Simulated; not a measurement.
## Run report: MgO, single-point calculation

- system: MgO (I4/mmm, 2 atoms in the cell)
- method: DFT PBE, scalar-relativistic, plane waves, PAW, no spin polarisation

The structure derives from an entry of the Crystallography Open Database. It belongs to a series of runs on one base structure; here: ratio of the length along z to the lengths across it x 0.78, volume and fractional coordinates fixed. Figures and captions count atoms from 1; the log counts them from 0 in places.

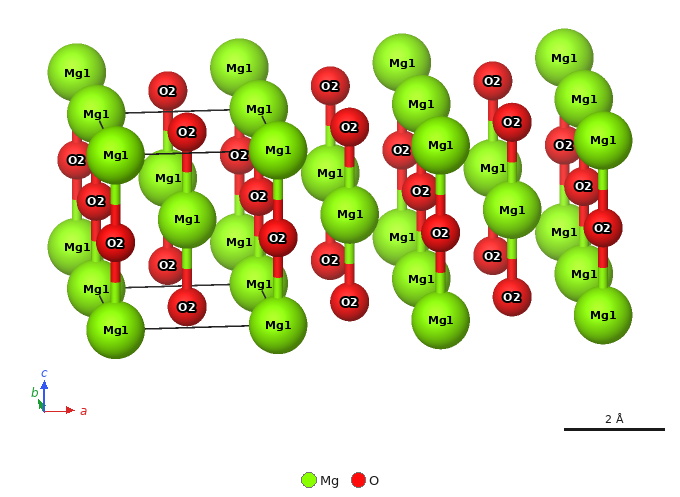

Figure 1. The input geometry (ball-and-stick view of the cell 2 times as large as that of the calculation, set on its symmetry axes, repeated 3 × 2 × 1, seen at an oblique angle; atoms are numbered from 1 in the order of the input). An atom can appear more than once, as a periodic image. Near neighbours in the periodic cell (some may lie outside the picture): Mg has 2 O at 1.81 Å; O has 2 Mg at 1.81 Å.

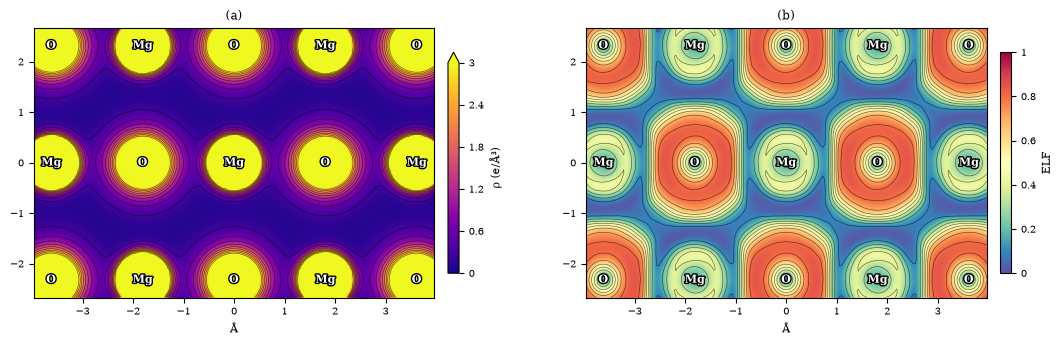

Figure 2. (a) valence pseudo-density; (b) electron localisation function on the (110) plane of the conventional cell. Mg–O (1.81 Å): ρ is about 0.65 e/Å³ halfway; the ELF is about 0.35 at the midpoint. Away from the nuclei the density in this plane falls to 0.12 e/Å³ at its lowest. The plotted fields are those of the smooth pseudo-waves, so they aren't physical inside the PAW spheres.

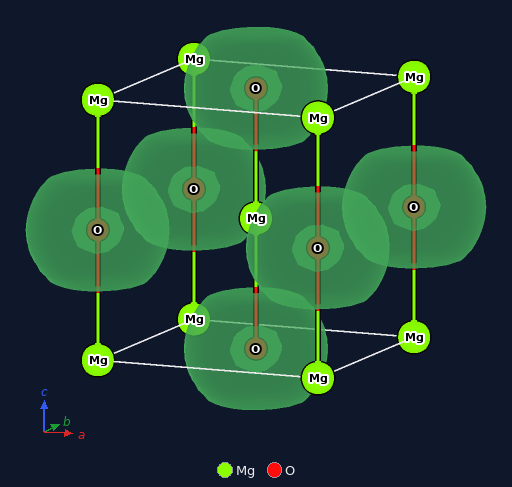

Figure 3. Isosurface of the electron localisation function at 0.65 (green), seen slightly off an axis. Only the valence region is drawn (cores and ρ < 0.01 e/Å³ removed). Sticks mark near contacts. The outline is the cell set on symmetry axes. Values along some short contacts: Mg–O (1.81 Å): the ELF is about 0.35 at the midpoint.

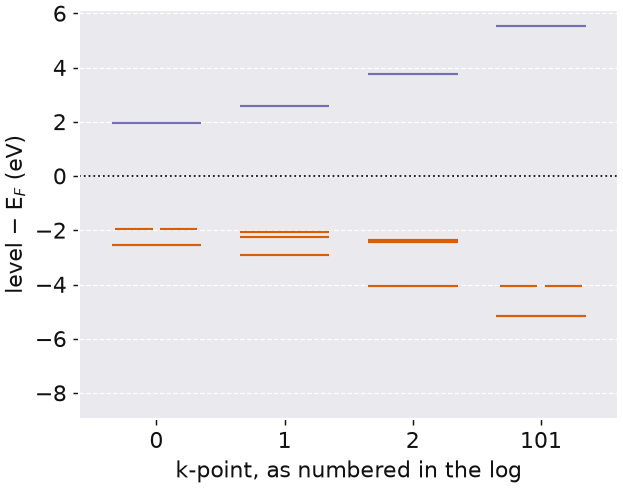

Figure 4. Kohn–Sham levels near the Fermi level (dotted) at the few k-points that the log prints; levels within 0.02 eV of each other stand side by side. Among these points the highest filled and lowest empty levels are 3.90 eV apart, which is the gap on the mesh.

The input and output of the run follow.

Input:
```yaml
crystal:
  lattice:
    - [0.0, 2.3195132437, 1.8092203301]
    - [2.3195132437, 0.0, 1.8092203301]
    - [2.3195132437, 2.3195132437, 0.0]
  atoms:
    - { symbol: Mg, position: [0.0, 0.0, 0.0] }
    - { symbol: O, position: [0.5, 0.5, 0.5] }
basis:
  ecutwfc: 420
kpoints:
  mp_grid: { grid: [10, 10, 10] }
hamiltonian:
  xc: pbe
scf:
  occupations: { method: gaussian, width: 0.05 }
output:
  forces: true
  stress: true
  eigenvalues: true
  write_density: true
  write_potential: true
  elf: true
  volumetric_format: npy
```

Launch command:
```bash
dft run input.yaml --threads 1 --pin off --max-ram 2560MiB --backend cpu --events-out ev --progress --plain --runs-dir out
```

The program's output:
```
Engine: dft, x86_64-unknown-linux-gnu
Pseudopotentials: kind: paw
Pseudopotential: Mg, paw, valence charge 10, recommended cutoff 420 eV (normal), Mg.paw
Pseudopotential: O, paw, valence charge 6, recommended cutoff 420 eV (normal), O.paw
Functional definition: PBE
  parameter kappa = 0.804
  parameter beta = 0.06672455060314922
  exchange = pbe_x(kappa = kappa, mu = beta*pi^2/3)
  correlation = pbe_c(beta = beta)
Crystal: 2 atoms, lattice volume = 19.468 Å³
Basis set: ecut = 420 eV, 387 PW (Γ), exchange–correlation on 40×40×48 points (8 copies of the dense FFT grid, shifted against one another)
Bands: 12, of which v1, the nominal top of the filled ones, is band 8 counted from 1 (7 counted from 0)
Symmetry: 16 space group operations
Space group: I4/mmm (ITA 139), of the structure as read, at distance tolerance 2.7e-5 Å
k-points: 102 of 1000
Non-local potential: Mg, projectors of the file, l = 0: 3, l = 1: 2, l = 2: 1
Non-local potential: O, projectors of the file, l = 0: 2, l = 1: 2, l = 2: 1
PAW form: soft (Blöchl's): semilocal exchange-correlation on the pseudo side does not see the compensation charge
PAW one-centre angular grid: Mg, 110 points (default); XC on 64 Gauss nodes
PAW one-centre angular grid: O, 110 points (default); XC on 64 Gauss nodes
Initial density: superposition of atomic densities (neutral atoms: chi_scale 0, normalization atom), corrected by the library's trained network
Initial wavefunctions: pseudopotential atomic-orbital guess
Functional: x = pbe(κ = 0.804, μ = 0.2195149727645171), c = pbe(β = 0.06672455060314922)
SCF iter   1: F=—  HF=-2493.501155 eV  |F-HF|=—  |Δ(HF+E_count)|=         —  Δρ=1.46e-3  dr2=3.20e-4  ethr=1.77e-3  ⟨swp⟩=5.7  Hψ=7227  notcnv=0
preconditioner: auto → none  [insulator: Δε(μ)=3.892 eV  Ē_g=18.197 eV  σ=0.050 eV  W_gap=1.00  n_scr=8 (ndim 8)  ℏωp=23.8 eV  f_vac=0.000  D(μ)=0.00/eV (n_scr^D=0)  ε∞_Penn≈2.7]
SCF iter   2: F=—  HF=-2493.501313 eV  |F-HF|=—  |Δ(HF+E_count)|=   1.59e-4  Δρ=5.92e-4  dr2=4.97e-5  ethr=2.00e-6  ⟨swp⟩=2.8  Hψ=2901  notcnv=0
SCF iter   3: F=—  HF=-2493.501353 eV  |F-HF|=—  |Δ(HF+E_count)|=   4.02e-5  Δρ=1.23e-4  dr2=1.28e-6  ethr=3.11e-7  ⟨swp⟩=2.0  Hψ=1535  notcnv=0
iter 4 did not close the SCF: its close was put off for the readings that it lacked (scf_convergence_deferred on its scf_iter line)
SCF iter   4: F=-2493.501355 eV  HF=-2493.501355 eV  |F-HF|=1.19e-7  |Δ(HF+E_count)|=   2.12e-6  Δρ=2.50e-5  dr2=6.42e-8  ethr=7.99e-9  ⟨swp⟩=2.0  Hψ=1911  notcnv=0
iter 5 did not close the SCF: its close was put off for the readings that it lacked (scf_convergence_deferred on its scf_iter line)
SCF iter   5: F=-2493.501356 eV  HF=-2493.501356 eV  |F-HF|=6.43e-10  |Δ(HF+E_count)|=   1.28e-7  Δρ=2.73e-6  dr2=4.62e-10  ethr=4.01e-10  ⟨swp⟩=2.1  Hψ=1616  notcnv=0
SCF iter   6: F=-2493.501356 eV  HF=-2493.501356 eV  |F-HF|=7.28e-12  |Δ(HF+E_count)|=  8.29e-10  Δρ=3.48e-7  dr2=1.08e-11  ethr=2.89e-12  ⟨swp⟩=4.6  Hψ=5786  notcnv=0
SCF 1 converged in 6 iterations: F = -2493.501356 eV  dr2 = 1.08e-11
  greatest PAW one-centre occupation: 1.000 electrons in one spin orbital (limit 2), on the Mg atom at site 0 (counted from 0), in its partial waves of l = 0
SCF converged after 6 iterations
Free energy (F): -2493.501356 eV
Harris-Foulkes:  -2493.501356 eV  (|F-HF|=7.28e-12)
Internal energy: -2493.501356 eV  (E = F + TS)
E sigma→0 (E₀):  -2493.501356 eV
Fermi energy:    9.641297 eV
--- Per-component energies (eV) ---
  E_band       = -299.778285
  E_kinetic    = 257.074411
  E_local      = -1678.434051  (includes V_loc(G=0)·N_el)
  E_nonlocal   = 143.215487
  E_hartree    = 587.550905
  E_xc         = -105.546082
  E_vxc        = -135.256180  (∫ρ·V_xc dr)
  E_paw        = -449.681410  (= ΣΔE_a)
  E_vpaw       = -61.482218  (= ΣTr[D̂ρ^β])
  E_aug_tail   = 0.002529  (compensation charges beyond the density's cutoff)
  E_ewald      = -1247.683144
  E_smearing   = -0.000000  (= −TS)
  E_closure    = 0.000000  (closes the sum)
  Σ components = -2493.501356   (vs F -2493.501356, Δ=0.00e0)
--- Forces (eV/Å), atoms counted from 1 ---
  atom   1  Mg     0.00000000     0.00000000     0.00000000
  atom   2  O     -0.00000000     0.00000000     0.00000000
  max |Σ_I F_I| component: 2.64e-29 eV/Å
--- Stress (GPa, compression-positive) ---
       -6.330523       0.000000      -0.000000
        0.000000      -6.330523      -0.000000
       -0.000000      -0.000000      73.326517
  P = ⅓ Tr σ = 20.2218 GPa (202.218 kbar)
--- Band table (eV; the first three rows and the last of 102) ---
  k-point 0: bands = ["-64.5279", "-31.2900", "-31.2900", "-31.1969", "-9.5829", "7.1148", "7.6898", "7.6898", "11.5923", "23.1360", "23.1360", "25.0143"]
  k-point 1: bands = ["-64.5271", "-31.2938", "-31.2920", "-31.2011", "-9.4747", "6.7264", "7.4139", "7.5760", "12.2209", "22.3615", "23.1303", "24.8566"]
  k-point 2: bands = ["-64.5252", "-31.3052", "-31.2970", "-31.2104", "-9.1787", "5.5826", "7.2214", "7.2921", "13.4230", "20.6950", "22.6222", "25.3899"]
  k-point 101: bands = ["-64.5139", "-31.3355", "-31.3355", "-31.2587", "-7.9516", "4.4763", "5.5900", "5.5900", "15.1775", "18.0208", "22.5010", "24.3215"]
```

Summary:

- outcome: converged
- space group (tolerance 0.01 Å): I4/mmm (139)
- electrons treated: 16
- free energy: −2493.5014 eV
- Fermi energy: 9.641 eV
- gap on the k-point mesh: 3.90 eV
- pressure: 20.22 GPa
- largest force (length of the vector): under 0.001 eV/Å
- hardware: 1 thread of Intel Xeon (Sapphire Rapids), 32 GiB of memory available, shared host
- wall time: 1.3 s
- peak memory: 0.34 GiB
